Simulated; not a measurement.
Single-point calculation, with input and output: CuC₂₄ (part 2 of 4)

The same run, continued: CuC₂₄ (slab, 25 atoms in the cell); DFT PBE+D3(BJ), scalar-relativistic, plane waves, PAW, PAW set soft_1, spin-polarised; cutoff 420 eV, 6×4×1 k-mesh, Gaussian smearing of 0.05 eV, collinear spins. The structure derives from an entry of the Crystallography Open Database.

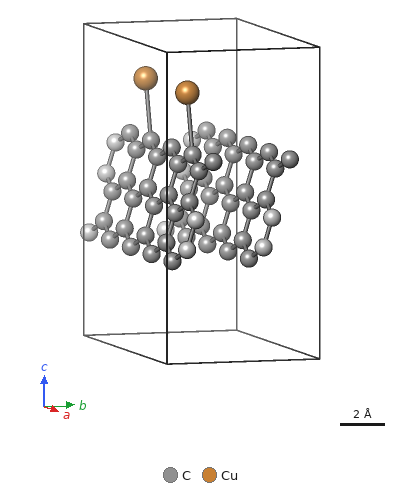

The structure as given in the input (ball-and-stick view of the 2 × 1 repeat of the cell, with the vacuum cut short, seen slightly off an axis; neighbours outside the cell are drawn fainter). An atom can appear more than once, as a periodic image.

### Output, continued
```
SCF iter   1: F=—  HF=-12665.832478 eV  |F-HF|=—  |Δ(HF+E_count)|=         —  Δρ=2.03e-1 (↑2.03e-1 ↓1.67e-1)  dr2=1.73e3  dr2_m=2.47e0  M=0.002 μB ∫|m|=0.027 μB  β_m=0.30  ethr=3.10e-3  p=-0.000 e·Å  D=-2.38e-7 V/Å  ΔV_dip=0.00 eV  dr2_dipole=3.69e2  V_vac-E_F(+/−)=6.36/6.36 eV  ⟨swp⟩=9.5  Hψ=12440  notcnv=0  defer=141
efield: sawtooth ramp at fractional position 0.8307 (placed from the atoms, in the widest stretch of the axis that holds none; the zero of the levels goes with the place), width 0.0400; the density the first Hamiltonian is built on has a dipole p = -0.000 e·Å; the dipole correction subtracts the counter field D = -2.38e-7 V/Å, which shifts the + side's vacuum level by +0.00 eV against the − side's; the planar-averaged density in the ramp window peaks in size at 2.4e-6 e/Å³
preconditioner: auto → LDOS  [metal: Δε(μ)=0.025 eV  Ē_g=13.714 eV  σ=0.050 eV  W_gap=0.27  n_scr=106 (ndim 8)  ℏωp=13.8 eV  f_vac=0.590  D(μ)=3.73/eV (n_scr^D=12)]
spin=Collinear: LDOS preconditioning applied to the charge; magnetization (m = ρ↑ − ρ↓) channel mixes plain (no charge-response kernel on spin).
SCF iter   2: F=—  HF=-14136.734279 eV  |F-HF|=—  |Δ(HF+E_count)|=    1.47e3  Δρ=2.25e-1 (↑2.10e-1 ↓2.25e-1)  dr2=5.35e4  dr2_m=1.18e0  M=0.137 μB ∫|m|=0.176 μB  β_m=0.30  ethr=3.10e-3  p=7.878 e·Å  D=1.84e0 V/Å  ΔV_dip=-40.64 eV  dr2_dipole=5.31e4  V_vac-E_F(+/−)=-14.80/25.83 eV  ⟨swp⟩=40.6  Hψ=83236  notcnv=2  defer=603  κ⁻¹=1.0e0(r=1)
SCF iter   3: F=—  HF=-12730.318936 eV  |F-HF|=—  |Δ(HF+E_count)|=    1.41e3  Δρ=1.12e-1 (↑9.66e-2 ↓1.12e-1)  dr2=4.45e2  dr2_m=4.87e-1  M=0.007 μB ∫|m|=0.058 μB  β_m=0.30  ethr=3.10e-3  p=0.854 e·Å  D=1.99e-1 V/Å  ΔV_dip=-4.40 eV  dr2_dipole=1.19e2  V_vac-E_F(+/−)=4.55/8.94 eV  ⟨swp⟩=17.2  Hψ=32025  notcnv=0  defer=485  κ⁻¹=5.1e-3(r=2)
SCF iter   4: F=—  HF=-12667.464260 eV  |F-HF|=—  |Δ(HF+E_count)|=    6.29e1  Δρ=8.02e-2 (↑7.01e-2 ↓8.02e-2)  dr2=2.14e2  dr2_m=2.20e-1  M=-0.001 μB ∫|m|=0.019 μB  β_m=0.30  ethr=3.10e-3  p=-0.674 e·Å  D=-1.57e-1 V/Å  ΔV_dip=3.48 eV  dr2_dipole=2.42e1  V_vac-E_F(+/−)=9.57/6.13 eV  ⟨swp⟩=9.6  Hψ=10451  notcnv=0  defer=527  κ⁻¹=1.7e-3(r=3)
SCF iter   5: F=—  HF=-12649.406039 eV  |F-HF|=—  |Δ(HF+E_count)|=    1.81e1  Δρ=6.31e-2 (↑5.60e-2 ↓6.31e-2)  dr2=9.53e1  dr2_m=9.99e-2  M=-0.003 μB ∫|m|=0.019 μB  β_m=0.30  ethr=3.10e-3  p=-0.655 e·Å  D=-1.53e-1 V/Å  ΔV_dip=3.38 eV  dr2_dipole=1.12e0  V_vac-E_F(+/−)=10.76/7.45 eV  ⟨swp⟩=5.8  Hψ=5596  notcnv=0  defer=494  κ⁻¹=4.6e-5(r=4)
SCF iter   6: F=—  HF=-12638.883169 eV  |F-HF|=—  |Δ(HF+E_count)|=    1.05e1  Δρ=4.86e-2 (↑4.37e-2 ↓4.86e-2)  dr2=6.71e1  dr2_m=4.69e-2  M=-0.004 μB ∫|m|=0.021 μB  β_m=0.30  ethr=3.10e-3  p=-0.793 e·Å  D=-1.85e-1 V/Å  ΔV_dip=4.09 eV  dr2_dipole=5.50e0  V_vac-E_F(+/−)=11.80/7.79 eV  ⟨swp⟩=6.8  Hψ=5840  notcnv=0  defer=491
Mixer restart at iter 6: flushing history
spin-set hold released at iteration 6 (site moments contracting): the magnetisation degrees of freedom join the quasi-Newton model from the next iteration; the mixer history was flushed
SCF iter   7: F=—  HF=-12626.262353 eV  |F-HF|=—  |Δ(HF+E_count)|=    1.26e1  Δρ=1.85e-2 (↑1.58e-2 ↓1.85e-2)  dr2=1.90e1  dr2_m=2.18e-2  M=-0.007 μB ∫|m|=0.026 μB  β_m=0.37  ethr=3.10e-3  p=-0.343 e·Å  D=-8.01e-2 V/Å  ΔV_dip=1.77 eV  dr2_dipole=2.87e0  V_vac-E_F(+/−)=9.40/7.68 eV  ⟨swp⟩=5.6  Hψ=5979  notcnv=0  defer=485
density mixer auto → msr1: a metal under ldos (density of states about μ 1.34 of a free-electron gas's, 106 screened modes)
SCF iter   8: F=—  HF=-12623.563781 eV  |F-HF|=—  |Δ(HF+E_count)|=    2.70e0  Δρ=8.70e-3 (↑7.85e-3 ↓8.70e-3)  dr2=7.09e0  dr2_m=6.11e-3  M=-0.030 μB ∫|m|=0.055 μB  β_m=0.49  ethr=3.10e-3  p=0.094 e·Å  D=2.20e-2 V/Å  ΔV_dip=-0.49 eV  dr2_dipole=1.78e0  V_vac-E_F(+/−)=7.02/7.53 eV  ⟨swp⟩=5.0  Hψ=3755  notcnv=0  defer=475
SCF iter   9: F=—  HF=-12622.768127 eV  |F-HF|=—  |Δ(HF+E_count)|=   7.96e-1  Δρ=4.25e-3 (↑4.25e-3 ↓3.70e-3)  dr2=1.99e0  dr2_m=3.65e-3  M=-0.149 μB ∫|m|=0.226 μB  β_m=0.62  ethr=3.10e-3  p=0.489 e·Å  D=1.14e-1 V/Å  ΔV_dip=-2.52 eV  dr2_dipole=6.77e-1  V_vac-E_F(+/−)=4.77/7.29 eV  ⟨swp⟩=5.0  Hψ=4070  notcnv=0  defer=470
SCF iter  10: F=—  HF=-12622.906153 eV  |F-HF|=—  |Δ(HF+E_count)|=   1.38e-1  Δρ=8.87e-3 (↑8.87e-3 ↓8.70e-3)  dr2=1.83e0  dr2_m=1.04e-1  M=-0.743 μB ∫|m|=1.294 μB  β_m=0.81  ethr=1.73e-3  p=0.619 e·Å  D=1.44e-1 V/Å  ΔV_dip=-3.19 eV  dr2_dipole=9.05e-2  V_vac-E_F(+/−)=3.76/6.95 eV  ⟨swp⟩=4.4  Hψ=3532  notcnv=0  defer=469
SCF iter  11: F=—  HF=-12623.101060 eV  |F-HF|=—  |Δ(HF+E_count)|=   1.95e-1  Δρ=1.03e-2 (↑1.03e-2 ↓6.40e-3)  dr2=1.70e0  dr2_m=3.85e-1  M=-1.599 μB ∫|m|=2.886 μB  β_m=0.32  ethr=1.59e-3  p=0.544 e·Å  D=1.27e-1 V/Å  ΔV_dip=-2.80 eV  dr2_dipole=6.57e-1  V_vac-E_F(+/−)=4.13/6.93 eV  ⟨swp⟩=2.8  Hψ=3228  notcnv=0  defer=466
SCF iter  12: F=—  HF=-12623.648187 eV  |F-HF|=—  |Δ(HF+E_count)|=   5.47e-1  Δρ=9.95e-3 (↑9.95e-3 ↓7.74e-3)  dr2=4.39e0  dr2_m=3.22e-1  M=-1.673 μB ∫|m|=4.029 μB  β_m=0.71  ethr=1.48e-3  p=0.503 e·Å  D=1.17e-1 V/Å  ΔV_dip=-2.59 eV  dr2_dipole=1.71e0  V_vac-E_F(+/−)=4.24/6.83 eV  ⟨swp⟩=2.4  Hψ=2990  notcnv=0  defer=469  recentre
SCF iter  13: F=—  HF=-12624.195778 eV  |F-HF|=—  |Δ(HF+E_count)|=   5.48e-1  Δρ=1.18e-2 (↑1.05e-2 ↓1.18e-2)  dr2=7.17e0  dr2_m=2.88e-1  M=-1.437 μB ∫|m|=4.506 μB  β_m=0.30  ethr=1.48e-3  p=0.562 e·Å  D=1.31e-1 V/Å  ΔV_dip=-2.90 eV  dr2_dipole=3.23e0  V_vac-E_F(+/−)=3.60/6.50 eV  ⟨swp⟩=4.4  Hψ=2828  notcnv=0  defer=476
SCF iter  14: F=—  HF=-12624.674210 eV  |F-HF|=—  |Δ(HF+E_count)|=   4.78e-1  Δρ=1.26e-2 (↑1.17e-2 ↓1.26e-2)  dr2=7.71e0  dr2_m=1.90e-1  M=-1.929 μB ∫|m|=5.560 μB  β_m=0.55  ethr=1.48e-3  p=0.486 e·Å  D=1.14e-1 V/Å  ΔV_dip=-2.51 eV  dr2_dipole=2.99e0  V_vac-E_F(+/−)=3.77/6.28 eV  ⟨swp⟩=3.2  Hψ=3451  notcnv=0  defer=474
SCF iter  15: F=—  HF=-12624.413158 eV  |F-HF|=—  |Δ(HF+E_count)|=   2.61e-1  Δρ=1.09e-2 (↑1.09e-2 ↓8.90e-3)  dr2=3.61e0  dr2_m=1.78e-1  M=-2.151 μB ∫|m|=6.154 μB  β_m=0.65  ethr=1.48e-3  p=0.369 e·Å  D=8.62e-2 V/Å  ΔV_dip=-1.91 eV  dr2_dipole=6.43e-1  V_vac-E_F(+/−)=3.97/5.87 eV  ⟨swp⟩=3.4  Hψ=2547  notcnv=0  defer=476
SCF iter  16: F=—  HF=-12624.141390 eV  |F-HF|=—  |Δ(HF+E_count)|=   2.72e-1  Δρ=7.77e-3 (↑7.77e-3 ↓6.05e-3)  dr2=1.61e0  dr2_m=1.20e-1  M=-1.983 μB ∫|m|=5.998 μB  β_m=0.23  ethr=1.48e-3  p=0.308 e·Å  D=7.19e-2 V/Å  ΔV_dip=-1.59 eV  dr2_dipole=2.28e-5  V_vac-E_F(+/−)=4.19/5.78 eV  ⟨swp⟩=3.2  Hψ=3748  notcnv=0  defer=493
SCF iter  17: F=—  HF=-12624.136771 eV  |F-HF|=—  |Δ(HF+E_count)|=   4.62e-3  Δρ=5.33e-3 (↑5.33e-3 ↓3.96e-3)  dr2=4.89e-1  dr2_m=1.04e-1  M=-2.090 μB ∫|m|=6.759 μB  β_m=0.37  ethr=1.40e-3  p=0.289 e·Å  D=6.75e-2 V/Å  ΔV_dip=-1.49 eV  dr2_dipole=7.78e-3  V_vac-E_F(+/−)=4.24/5.73 eV  ⟨swp⟩=2.6  Hψ=2413  notcnv=0  defer=489
SCF iter  18: F=—  HF=-12624.288786 eV  |F-HF|=—  |Δ(HF+E_count)|=   1.52e-1  Δρ=3.66e-3 (↑3.40e-3 ↓3.66e-3)  dr2=2.07e-1  dr2_m=5.77e-2  M=-2.354 μB ∫|m|=7.661 μB  β_m=0.50  ethr=4.25e-4  p=0.213 e·Å  D=4.96e-2 V/Å  ΔV_dip=-1.10 eV  dr2_dipole=2.12e-4  V_vac-E_F(+/−)=4.32/5.42 eV  ⟨swp⟩=5.2  Hψ=4682  notcnv=0  defer=483
SCF iter  19: F=—  HF=-12624.336852 eV  |F-HF|=—  |Δ(HF+E_count)|=   4.81e-2  Δρ=2.86e-3 (↑1.85e-3 ↓2.86e-3)  dr2=1.24e-1  dr2_m=2.32e-2  M=-2.351 μB ∫|m|=7.759 μB  β_m=0.68  ethr=1.80e-4  p=0.199 e·Å  D=4.64e-2 V/Å  ΔV_dip=-1.03 eV  dr2_dipole=6.33e-3  V_vac-E_F(+/−)=4.36/5.38 eV  ⟨swp⟩=4.0  Hψ=3144  notcnv=0  defer=483
SCF iter  20: F=—  HF=-12624.328064 eV  |F-HF|=—  |Δ(HF+E_count)|=   8.79e-3  Δρ=3.09e-3 (↑2.59e-3 ↓3.09e-3)  dr2=3.10e-2  dr2_m=5.13e-2  M=-2.076 μB ∫|m|=7.948 μB  β_m=0.77  ethr=1.08e-4  p=0.209 e·Å  D=4.88e-2 V/Å  ΔV_dip=-1.08 eV  dr2_dipole=1.92e-3  V_vac-E_F(+/−)=4.31/5.38 eV  ⟨swp⟩=3.5  Hψ=4231  notcnv=0  defer=501
SCF iter  21: F=—  HF=-12624.418405 eV  |F-HF|=—  |Δ(HF+E_count)|=   9.03e-2  Δρ=2.41e-3 (↑1.59e-3 ↓2.41e-3)  dr2=4.30e-2  dr2_m=2.51e-2  M=-2.000 μB ∫|m|=8.436 μB  β_m=0.89  ethr=2.70e-5  p=0.194 e·Å  D=4.53e-2 V/Å  ΔV_dip=-1.00 eV  dr2_dipole=4.90e-7  V_vac-E_F(+/−)=4.19/5.19 eV  ⟨swp⟩=3.4  Hψ=4066  notcnv=0  defer=500
SCF iter  22: F=—  HF=-12624.469283 eV  |F-HF|=—  |Δ(HF+E_count)|=   5.09e-2  Δρ=1.82e-3 (↑1.10e-3 ↓1.82e-3)  dr2=6.54e-2  dr2_m=7.02e-3  M=-1.845 μB ∫|m|=8.854 μB  β_m=0.92  ethr=2.70e-5  p=0.180 e·Å  D=4.20e-2 V/Å  ΔV_dip=-0.93 eV  dr2_dipole=1.81e-3  V_vac-E_F(+/−)=4.03/4.96 eV  ⟨swp⟩=3.6  Hψ=4177  notcnv=0  defer=501
SCF iter  23: F=—  HF=-12624.483550 eV  |F-HF|=—  |Δ(HF+E_count)|=   1.43e-2  Δρ=1.93e-3 (↑1.09e-3 ↓1.93e-3)  dr2=1.32e-1  dr2_m=3.73e-3  M=-1.683 μB ∫|m|=8.991 μB  β_m=0.81  ethr=2.70e-5  p=0.174 e·Å  D=4.05e-2 V/Å  ΔV_dip=-0.90 eV  dr2_dipole=2.04e-2  V_vac-E_F(+/−)=3.99/4.89 eV  ⟨swp⟩=3.8  Hψ=4307  notcnv=0  defer=500
SCF iter  24: F=—  HF=-12624.487689 eV  |F-HF|=—  |Δ(HF+E_count)|=   4.14e-3  Δρ=1.84e-3 (↑1.52e-3 ↓1.84e-3)  dr2=1.22e-1  dr2_m=6.41e-3  M=-1.452 μB ∫|m|=9.220 μB  β_m=0.76  ethr=2.70e-5  p=0.217 e·Å  D=5.06e-2 V/Å  ΔV_dip=-1.12 eV  dr2_dipole=5.64e-4  V_vac-E_F(+/−)=3.95/5.07 eV  ⟨swp⟩=3.6  Hψ=4431  notcnv=0  defer=510
SCF iter  25: F=—  HF=-12624.492155 eV  |F-HF|=—  |Δ(HF+E_count)|=   4.47e-3  Δρ=2.19e-3 (↑2.19e-3 ↓1.88e-3)  dr2=1.73e-1  dr2_m=1.40e-2  M=-1.131 μB ∫|m|=9.574 μB  β_m=0.28  ethr=2.70e-5  p=0.201 e·Å  D=4.69e-2 V/Å  ΔV_dip=-1.04 eV  dr2_dipole=3.33e-2  V_vac-E_F(+/−)=3.88/4.91 eV  ⟨swp⟩=3.3  Hψ=3998  notcnv=0  defer=509
SCF iter  26: F=-12624.359973 eV  HF=-12624.459779 eV  |F-HF|=9.98e-2  |Δ(HF+E_count)|=   3.24e-2  Δρ=3.00e-3 (↑3.00e-3 ↓2.02e-3)  dr2=1.26e-1  dr2_m=3.26e-2  M=-1.008 μB ∫|m|=9.877 μB  β_m=0.50  ethr=2.70e-5  p=0.220 e·Å  D=5.14e-2 V/Å  ΔV_dip=-1.14 eV  dr2_dipole=2.65e-2  V_vac-E_F(+/−)=3.78/4.92 eV  ⟨swp⟩=4.3  Hψ=4144  notcnv=0  defer=510
SCF iter  27: F=-12624.449061 eV  HF=-12624.472789 eV  |F-HF|=2.37e-2  |Δ(HF+E_count)|=   1.30e-2  Δρ=1.30e-3 (↑1.30e-3 ↓1.26e-3)  dr2=4.19e-2  dr2_m=5.41e-3  M=-1.463 μB ∫|m|=9.331 μB  β_m=0.92  ethr=2.70e-5  p=0.212 e·Å  D=4.96e-2 V/Å  ΔV_dip=-1.10 eV  dr2_dipole=5.11e-4  V_vac-E_F(+/−)=3.92/5.02 eV  ⟨swp⟩=4.2  Hψ=4815  notcnv=0  defer=513
SCF iter  28: F=-12624.462199 eV  HF=-12624.475537 eV  |F-HF|=1.33e-2  |Δ(HF+E_count)|=   2.75e-3  Δρ=8.57e-4 (↑6.32e-4 ↓8.57e-4)  dr2=1.48e-2  dr2_m=1.11e-3  M=-1.481 μB ∫|m|=9.382 μB  β_m=0.84  ethr=2.70e-5  p=0.236 e·Å  D=5.51e-2 V/Å  ΔV_dip=-1.22 eV  dr2_dipole=1.16e-3  V_vac-E_F(+/−)=3.94/5.15 eV  ⟨swp⟩=2.6  Hψ=3492  notcnv=0  defer=513
SCF iter  29: F=-12624.470981 eV  HF=-12624.473703 eV  |F-HF|=2.72e-3  |Δ(HF+E_count)|=   1.83e-3  Δρ=6.00e-4 (↑4.22e-4 ↓6.00e-4)  dr2=5.50e-3  dr2_m=1.14e-3  M=-1.473 μB ∫|m|=9.376 μB  β_m=0.74  ethr=1.28e-5  p=0.226 e·Å  D=5.27e-2 V/Å  ΔV_dip=-1.16 eV  dr2_dipole=1.27e-4  V_vac-E_F(+/−)=3.95/5.11 eV  ⟨swp⟩=2.4  Hψ=3329  notcnv=0  defer=510
SCF iter  30: F=-12624.477829 eV  HF=-12624.478673 eV  |F-HF|=8.44e-4  |Δ(HF+E_count)|=   4.97e-3  Δρ=7.06e-4 (↑4.98e-4 ↓7.06e-4)  dr2=4.17e-3  dr2_m=1.91e-3  M=-1.290 μB ∫|m|=9.581 μB  β_m=0.74  ethr=4.78e-6  p=0.233 e·Å  D=5.44e-2 V/Å  ΔV_dip=-1.20 eV  dr2_dipole=1.94e-4  V_vac-E_F(+/−)=3.92/5.12 eV  ⟨swp⟩=2.9  Hψ=3882  notcnv=0  defer=510
SCF iter  31: F=-12624.482813 eV  HF=-12624.485184 eV  |F-HF|=2.37e-3  |Δ(HF+E_count)|=   6.51e-3  Δρ=7.18e-4 (↑4.68e-4 ↓7.18e-4)  dr2=4.44e-3  dr2_m=2.05e-3  M=-1.128 μB ∫|m|=9.808 μB  β_m=0.34  ethr=3.62e-6  p=0.243 e·Å  D=5.67e-2 V/Å  ΔV_dip=-1.25 eV  dr2_dipole=9.67e-4  V_vac-E_F(+/−)=3.88/5.14 eV  ⟨swp⟩=3.3  Hψ=4260  notcnv=0  defer=510
SCF iter  32: F=-12624.486801 eV  HF=-12624.491810 eV  |F-HF|=5.01e-3  |Δ(HF+E_count)|=   6.63e-3  Δρ=5.93e-4 (↑2.56e-4 ↓5.93e-4)  dr2=7.04e-3  dr2_m=7.47e-4  M=-1.027 μB ∫|m|=10.053 μB  β_m=0.64  ethr=3.62e-6  p=0.260 e·Å  D=6.07e-2 V/Å  ΔV_dip=-1.34 eV  dr2_dipole=7.01e-5  V_vac-E_F(+/−)=3.81/5.15 eV  ⟨swp⟩=3.8  Hψ=4762  notcnv=0  defer=510
SCF iter  33: F=-12624.489371 eV  HF=-12624.489908 eV  |F-HF|=5.37e-4  |Δ(HF+E_count)|=   1.90e-3  Δρ=4.85e-4 (↑3.45e-4 ↓4.85e-4)  dr2=1.72e-3  dr2_m=1.05e-3  M=-1.057 μB ∫|m|=9.979 μB  β_m=0.82  ethr=3.62e-6  p=0.253 e·Å  D=5.91e-2 V/Å  ΔV_dip=-1.31 eV  dr2_dipole=3.21e-4  V_vac-E_F(+/−)=3.85/5.16 eV  ⟨swp⟩=2.5  Hψ=3864  notcnv=0  defer=510
SCF iter  34: F=-12624.492685 eV  HF=-12624.493959 eV  |F-HF|=1.27e-3  |Δ(HF+E_count)|=   4.05e-3  Δρ=2.44e-4 (↑1.40e-4 ↓2.44e-4)  dr2=1.46e-3  dr2_m=9.35e-5  M=-1.009 μB ∫|m|=10.204 μB  β_m=0.78  ethr=1.50e-6  p=0.268 e·Å  D=6.26e-2 V/Å  ΔV_dip=-1.38 eV  dr2_dipole=1.91e-4  V_vac-E_F(+/−)=3.79/5.17 eV  ⟨swp⟩=3.6  Hψ=4593  notcnv=0  defer=510
SCF iter  35: F=-12624.488741 eV  HF=-12624.493143 eV  |F-HF|=4.40e-3  |Δ(HF+E_count)|=   8.17e-4  Δρ=5.59e-4 (↑4.30e-4 ↓5.59e-4)  dr2=5.35e-3  dr2_m=9.81e-4  M=-1.002 μB ∫|m|=10.333 μB  β_m=0.78  ethr=1.27e-6  p=0.274 e·Å  D=6.40e-2 V/Å  ΔV_dip=-1.41 eV  dr2_dipole=1.11e-3  V_vac-E_F(+/−)=3.76/5.17 eV  ⟨swp⟩=3.2  Hψ=4446  notcnv=0  defer=511  recentre
SCF iter  36: F=-12624.493755 eV  HF=-12624.493870 eV  |F-HF|=1.15e-4  |Δ(HF+E_count)|=   7.27e-4  Δρ=1.73e-4 (↑1.09e-4 ↓1.73e-4)  dr2=2.12e-4  dr2_m=8.72e-5  M=-1.011 μB ∫|m|=10.192 μB  β_m=0.73  ethr=1.27e-6  p=0.263 e·Å  D=6.15e-2 V/Å  ΔV_dip=-1.36 eV  dr2_dipole=1.80e-6  V_vac-E_F(+/−)=3.81/5.17 eV  ⟨swp⟩=3.4  Hψ=4622  notcnv=0  defer=510
```

A run of the PBE+D3(BJ) single point behind this (25 atoms in its input) needed 4 min of wall time on 4 threads of Arm Neoverse V1, with a peak memory of 2.4 GiB. Command: `dft run input.yaml --threads 4 --pin off --max-ram 12288MiB --backend cpu --events-out ev --progress --plain --runs-dir out`. The host was shared, so the time is rough. The program was a development build.
